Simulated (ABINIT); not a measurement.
# Optical-spectrum calculation of MoS2 (part 2 of 2)

MoS2 (3 atoms in the cell); Kohn-Sham DFT of a periodic cell, PBEsol, PseudoDojo NC SR PBEsol v0.4.1 standard, no spin polarisation (ABINIT 10.8.3); cutoff 979.61 eV, 10×10×4 k-mesh, fermi-dirac of 0.05 eV. The structure derives from a Materials Project entry.

Geometry of the input (Å; fractional positions):
```
3.2275  0.0000  0.0000
-1.6137  2.7951  0.0000
0.0000  0.0000  6.3125
Mo 0.0000  0.0000  0.5000
S  0.6667  0.3333  0.7447
S  0.3333  0.6667  0.2553
```

Output, continued:
```
--- !ResultsGS
iteration_state: {dtset: 1, }
comment   : Summary of ground state results
lattice_vectors:
- [  6.0990241,   0.0000000,   0.0000000, ]
- [ -3.0495120,   5.2819098,   0.0000000, ]
- [  0.0000000,   0.0000000,  11.9288459, ]
lattice_lengths: [   6.09902,    6.09902,   11.92885, ]
lattice_angles: [ 90.000,  90.000, 120.000, ] # degrees, (23, 13, 12)
lattice_volume:   3.8428175E+02
convergence: {deltae:  1.421E-13, res2:  9.967E-14, residm:  5.086E-05, diffor: null, }
etotal    :  -9.23845966E+01
entropy   :   0.00000000E+00
fermie    :   2.86806819E-01
cartesian_stress_tensor: # hartree/bohr^3
- [  1.61772916E-04,  -5.71763794E-14,   0.00000000E+00, ]
- [ -5.71763794E-14,   1.61772916E-04,   0.00000000E+00, ]
- [  0.00000000E+00,   0.00000000E+00,   2.79055580E-05, ]
pressure_GPa:  -3.4467E+00
xred      :
- [  0.0000E+00,   0.0000E+00,   5.0000E-01, Mo]
- [  6.6667E-01,   3.3333E-01,   7.4468E-01,  S]
- [  3.3333E-01,   6.6667E-01,   2.5532E-01,  S]
cartesian_forces: # hartree/bohr
- [ -0.00000000E+00,  -6.79715058E-29,  -0.00000000E+00, ]
- [ -8.82975761E-29,  -1.18950135E-28,   3.74073287E-04, ]
- [  8.82975761E-29,   1.86921641E-28,  -3.74073287E-04, ]
force_length_stats: {min:   6.79715058E-29, max:   3.74073287E-04, mean:   2.49382191E-04, }
...

 Integrated electronic density in atomic spheres:
 ------------------------------------------------
 Atom  Sphere_radius  Integrated_density
    1        2.00000         10.48641011
    2        2.00000          3.90392678
    3        2.00000          3.90392678
================================================================================

 ----iterations are completed or convergence reached----

 Mean square residual over all n,k,spin=   68.201E-09; max=  50.862E-06
 reduced coordinates (array xred) for    3 atoms
       0.000000000000      0.000000000000      0.500000000000
       0.666666666667      0.333333333333      0.744680680000
       0.333333333333      0.666666666667      0.255319320000
 rms dE/dt=  2.1035E-03; max dE/dt=  4.4623E-03; dE/dt below (all hartree)
    1       0.000000000000      0.000000000000      0.000000000000
    2       0.000000000000      0.000000000000     -0.004462262608
    3      -0.000000000000     -0.000000000000      0.004462262608

 cartesian coordinates (angstrom) at end:
    1      0.00000000000000     0.00000000000000     3.15623670786412
    2      1.61373227972479     0.93168876609547     4.70077699570643
    3      0.00000000001764     1.86337753219094     1.61169642002181

 cartesian forces (hartree/bohr) at end:
    1     -0.00000000000000    -0.00000000000000    -0.00000000000000
    2     -0.00000000000000    -0.00000000000000     0.00037407328696
    3      0.00000000000000     0.00000000000000    -0.00037407328696
 frms,max,avg= 1.7633984E-04 3.7407329E-04   0.000E+00  0.000E+00  0.000E+00 h/b

 cartesian forces (eV/Angstrom) at end:
    1     -0.00000000000000    -0.00000000000000    -0.00000000000000
    2     -0.00000000000000    -0.00000000000000     0.01923562181608
    3      0.00000000000000     0.00000000000000    -0.01923562181608
 frms,max,avg= 9.0677591E-03 1.9235622E-02   0.000E+00  0.000E+00  0.000E+00 e/A
 length scales=  6.099024098400  6.099024098300 11.928845932800 bohr
              =  3.227464559432  3.227464559379  6.312473415728 angstroms
 Fermi (or HOMO) energy (hartree) =   0.28681   Average Vxc (hartree)=  -0.39540
 Eigenvalues (hartree) for nkpt=  44  k points:
 kpt#   1, nband= 17, wtk=  0.00500, kpt=  0.0000  0.0000  0.1250 (reduced coord)
  -1.98276   -1.02942   -1.02818   -1.02818   -0.25898   -0.20751    0.04220    0.13652
   0.13652    0.20395    0.24954    0.24954    0.25629    0.27387    0.27387    0.40350
   0.40350
      occupation numbers for kpt#   1
   2.00000    2.00000    2.00000    2.00000    2.00000    2.00000    2.00000    2.00000
   2.00000    2.00000    2.00000    2.00000    2.00000    1.99825    1.99825    0.00000
   0.00000
 prteigrs : prtvol=0 or 1, do not print more k-points.

--- !EnergyTerms
iteration_state     : {dtset: 1, }
comment             : Components of total free energy in Hartree
kinetic             :  2.98958683900681E+01
hartree             :  2.88904798004049E+01
xc                  : -1.65307112126328E+01
Ewald energy        : -5.70820386635683E+01
psp_core            :  2.25890051436160E+00
local_psp           : -9.14431455409417E+01
non_local_psp       :  1.16263759658771E+01
internal            : -9.23842707464310E+01
'-kT*entropy'       : -3.25839546833675E-04
total_energy        : -9.23845965859779E+01
total_energy_eV     : -2.51391294088018E+03
band_energy         : -8.84842856564258E+00
...

 Cartesian components of stress tensor (hartree/bohr^3)
  sigma(1 1)=  1.61772916E-04  sigma(3 2)=  0.00000000E+00
  sigma(2 2)=  1.61772916E-04  sigma(3 1)=  0.00000000E+00
  sigma(3 3)=  2.79055580E-05  sigma(2 1)= -5.71763794E-14

-Cartesian components of stress tensor (GPa)         [Pressure= -3.4467E+00 GPa]
- sigma(1 1)=  4.75952351E+00  sigma(3 2)=  0.00000000E+00
- sigma(2 2)=  4.75952351E+00  sigma(3 1)=  0.00000000E+00
- sigma(3 3)=  8.21009861E-01  sigma(2 1)= -1.68218716E-09

================================================================================
== DATASET  2 ==================================================================

--- !DatasetInfo
iteration_state: {dtset: 2, }
dimensions: {natom: 3, nkpt: 44, mband: 23, nsppol: 1, nspinor: 1, nspden: 1, mpw: 3980, }
cutoff_energies: {ecut:  36.0, pawecutdg:  -1.0, }
electrons: {nelect:   2.60000000E+01, charge:   0.00000000E+00, occopt:   3.00000000E+00, tsmear:   1.83746611E-03, }
meta: {optdriver: 0, ionmov: 0, optcell: 0, iscf: -3, paral_kgb: 0, }
...

 mkfilename : getden/=0, take file _DEN from output of DATASET   1.

 Real(R)+Recip(G) space primitive vectors, cartesian coordinates (Bohr,Bohr^-1):
 R(1)=  6.0990241  0.0000000  0.0000000  G(1)=  0.1639607  0.0946627  0.0000000
 R(2)= -3.0495120  5.2819098  0.0000000  G(2)=  0.0000000  0.1893255  0.0000000
 R(3)=  0.0000000  0.0000000 11.9288459  G(3)=  0.0000000  0.0000000  0.0838304
 Unit cell volume ucvol=  3.8428175E+02 bohr^3
 Angles (23,13,12)=  9.00000000E+01  9.00000000E+01  1.20000000E+02 degrees

 getcut: wavevector=  0.0000  0.0000  0.0000  ngfft=  36  36  72
         ecut(hartree)=     36.000   => boxcut(ratio)=   2.18537
--------------------------------------------------------------------------------

================================================================================

--- !BeginCycle
iteration_state: {dtset: 2, }
solver: {iscf: -3, nstep: 120, nline: 4, wfoptalg: 0, }
tolerances: {tolwfr: 1.00E-12, }
...

     iter   Etot(hartree)      deltaE(h)  residm     vres2
 Non-SCF case, kpt    1 (  0.00000  0.00000  0.12500), residuals and eigenvalues=
  2.32E-13  8.18E-13  9.72E-13  5.36E-13  5.93E-13  6.77E-13  2.13E-13  5.47E-13
  7.56E-13  6.34E-13  6.86E-13  8.80E-13  3.49E-13  5.26E-13  8.16E-13  8.29E-13
  2.30E-13  5.91E-13  8.94E-13  1.86E-09  5.54E-09  3.35E-08  3.46E-04
 -1.9828E+00 -1.0294E+00 -1.0282E+00 -1.0282E+00 -2.5898E-01 -2.0751E-01
  4.2203E-02  1.3652E-01  1.3652E-01  2.0395E-01  2.4954E-01  2.4954E-01
  2.5629E-01  2.7387E-01  2.7387E-01  4.0350E-01  4.0350E-01  5.0055E-01
  5.1738E-01  6.3155E-01  6.3155E-01  6.4894E-01  7.4823E-01
 prteigrs : prtvol=0 or 1, do not print more k-points.

--- !ResultsGS
iteration_state: {dtset: 2, }
comment   : Summary of ground state results
lattice_vectors:
- [  6.0990241,   0.0000000,   0.0000000, ]
- [ -3.0495120,   5.2819098,   0.0000000, ]
- [  0.0000000,   0.0000000,  11.9288459, ]
lattice_lengths: [   6.09902,    6.09902,   11.92885, ]
lattice_angles: [ 90.000,  90.000, 120.000, ] # degrees, (23, 13, 12)
lattice_volume:   3.8428175E+02
convergence: {deltae:  0.000E+00, res2:  0.000E+00, residm:  9.993E-13, diffor:  0.000E+00, }
etotal    :  -9.23845966E+01
entropy   :   0.00000000E+00
fermie    :   2.86806820E-01
cartesian_stress_tensor: null
pressure_GPa: null
xred      :
- [  0.0000E+00,   0.0000E+00,   5.0000E-01, Mo]
- [  6.6667E-01,   3.3333E-01,   7.4468E-01,  S]
- [  3.3333E-01,   6.6667E-01,   2.5532E-01,  S]
cartesian_forces: null
force_length_stats: {min: null, max: null, mean: null, }
...

 Integrated electronic density in atomic spheres:
 ------------------------------------------------
 Atom  Sphere_radius  Integrated_density
    1        2.00000         10.48640993
    2        2.00000          3.90392685
    3        2.00000          3.90392685
================================================================================

 ----iterations are completed or convergence reached----

 Mean square residual over all n,k,spin=   53.293E-14; max=  99.928E-14
 reduced coordinates (array xred) for    3 atoms
       0.000000000000      0.000000000000      0.500000000000
       0.666666666667      0.333333333333      0.744680680000
       0.333333333333      0.666666666667      0.255319320000

 cartesian coordinates (angstrom) at end:
    1      0.00000000000000     0.00000000000000     3.15623670786412
    2      1.61373227972479     0.93168876609547     4.70077699570643
    3      0.00000000001764     1.86337753219094     1.61169642002181
 length scales=  6.099024098400  6.099024098300 11.928845932800 bohr
              =  3.227464559432  3.227464559379  6.312473415728 angstroms
 Eigenvalues (hartree) for nkpt=  44  k points:
 kpt#   1, nband= 23, wtk=  0.00500, kpt=  0.0000  0.0000  0.1250 (reduced coord)
  -1.98276   -1.02942   -1.02818   -1.02818   -0.25898   -0.20751    0.04220    0.13652
   0.13652    0.20395    0.24954    0.24954    0.25629    0.27387    0.27387    0.40350
   0.40350    0.50055    0.51738    0.63155    0.63155    0.64894    0.74823
      occupation numbers for kpt#   1
   2.00000    2.00000    2.00000    2.00000    2.00000    2.00000    2.00000    2.00000
   2.00000    2.00000    2.00000    2.00000    2.00000    1.99825    1.99825    0.00000
   0.00000    0.00000    0.00000    0.00000    0.00000    0.00000    0.00000
 prteigrs : prtvol=0 or 1, do not print more k-points.

--- !EnergyTerms
iteration_state     : {dtset: 2, }
comment             : Components of total free energy in Hartree
kinetic             :  2.98958680998656E+01
hartree             :  2.88904798004050E+01
xc                  : -1.65307112126328E+01
Ewald energy        : -5.70820386635683E+01
psp_core            :  2.25890051436160E+00
local_psp           : -9.14431455409417E+01
non_local_psp       :  1.16263759278021E+01
internal            : -9.23842710747085E+01
'-kT*entropy'       : -3.25839546921750E-04
total_energy        : -9.23845969142554E+01
...

--- !EnergyTermsDC
iteration_state     : {dtset: 2, }
comment             : '"Double-counting" decomposition of free energy'
band_energy         : -8.84842853775162E+00
Ewald energy        : -5.70820386635683E+01
psp_core            :  2.25890051436160E+00
xc_dc               : -2.87127040594754E+01
internal            : -9.23842707464337E+01
'-kT*entropy'       : -3.25839546921750E-04
total_energy_dc     : -9.23845965859807E+01
...

================================================================================
== DATASET  3 ==================================================================

--- !DatasetInfo
iteration_state: {dtset: 3, }
dimensions: {natom: 3, nkpt: 44, mband: 19, nsppol: 1, nspinor: 1, nspden: 1, mpw: 3980, }
cutoff_energies: {ecut:  36.0, pawecutdg:  -1.0, }
electrons: {nelect:   2.60000000E+01, charge:   0.00000000E+00, occopt:   3.00000000E+00, tsmear:   1.83746611E-03, }
meta: {optdriver: 8, wfk_task: 7, }
...

 mkfilename : getwfk/=0, take file _WFK from output of DATASET   2.

--------------------------------------------------------------------------------

 Computation of velocity matrix elements (DDK)

 Parameters extracted from the Abinit header:
    ecut:     36.0
    nkpt:    400
    mband:   23
    nsppol:  1
    nspinor: 1
    useylm:  0
    inclvkb: 2
    bmin: 1, bmax: 23
    Computing diagonal and off-diagonal matrix elements
    Between band index bmin: 1, bmax: 23

== END DATASET(S) ==============================================================
================================================================================

 -outvars: echo values of variables after computation  --------
            acell      6.0990240984E+00  6.0990240983E+00  1.1928845933E+01 Bohr
           etotal1    -9.2384596586E+01
           etotal2    -9.2384596586E+01
           etotal3     0.0000000000E+00
            fcart1    -0.0000000000E+00 -6.7971505794E-29 -0.0000000000E+00
                      -8.8297576127E-29 -1.1895013514E-28  3.7407328696E-04
                       8.8297576127E-29  1.8692164093E-28 -3.7407328696E-04
            fcart3     0.0000000000E+00  0.0000000000E+00  0.0000000000E+00
                       0.0000000000E+00  0.0000000000E+00  0.0000000000E+00
                       0.0000000000E+00  0.0000000000E+00  0.0000000000E+00
            rprim      1.0000000000E+00  0.0000000000E+00  0.0000000000E+00
                      -5.0000000000E-01  8.6602540380E-01  0.0000000000E+00
                       0.0000000000E+00  0.0000000000E+00  1.0000000000E+00
           strten1     1.6177291606E-04  1.6177291604E-04  2.7905557987E-05
                       0.0000000000E+00  0.0000000000E+00 -5.7176379415E-14
           strten3     0.0000000000E+00  0.0000000000E+00  0.0000000000E+00
                       0.0000000000E+00  0.0000000000E+00  0.0000000000E+00
           xangst      0.0000000000E+00  0.0000000000E+00  3.1562367079E+00
                       1.6137322797E+00  9.3168876610E-01  4.7007769957E+00
                       1.7639517919E-11  1.8633775322E+00  1.6116964200E+00
             xred      0.0000000000E+00  0.0000000000E+00  5.0000000000E-01
                       6.6666666667E-01  3.3333333333E-01  7.4468068000E-01
                       3.3333333333E-01  6.6666666667E-01  2.5531932000E-01
 Calculation completed.
```

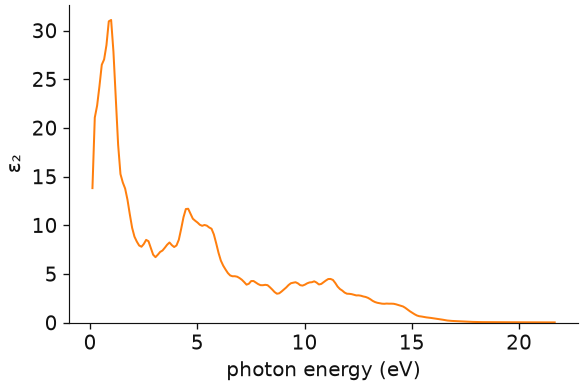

*Imaginary part of the dielectric function (first component that the program prints).*

The highest peak, 31.1, lies at 0.98 eV.

Key numbers:

| quantity | value |
| --- | --- |
| outcome | converged |
| space group (tolerance 0.01 Å) | P-3m1 (164) |
| electrons treated | 26 |
| free energy | −2513.9129 eV |
| Fermi energy | 7.804 eV |
| pressure | −3.45 GPa |
| largest force (length of the vector) | 0.019 eV/Å |
| hardware | 1 thread of Intel Xeon (Sapphire Rapids), 64 GiB of memory available, shared host |

Notes:

Points of doubt noted for this run: no intraband term.
